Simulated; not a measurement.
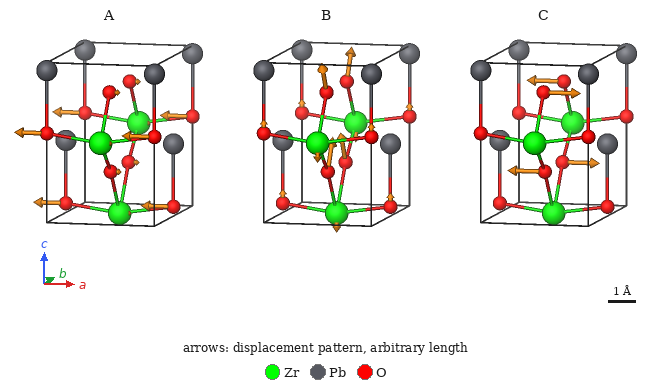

Modes of solid ZrPbO3, space group Amm2 (No. 38), at the zone centre. The orange arrows give the relative displacements of the atoms. A ball-and-stick model of the conventional cell (2 times the calculation's cell), seen slightly off an axis. Lengths and directions refer to the drawn axes. Only the shorter bonds are drawn.

These are results of DFT PBEsol, scalar-relativistic, plane waves, PAW, not measurements.

Frequencies are those without the non-analytic (LO–TO) term.

### Give the symmetry species and the selection rules of each.

A is B₁, infrared- and Raman-active by symmetry (540 cm⁻¹). B is A₁, infrared- and Raman-active by symmetry (254 cm⁻¹). C is A₂, Raman-active by symmetry (196 cm⁻¹).

Cost: the PBEsol phonon run behind this took 3.9 min of wall time on 2 threads of Arm Neoverse V2, with a peak memory of 1.3 GiB. The host was shared with other jobs. The program was a development build.
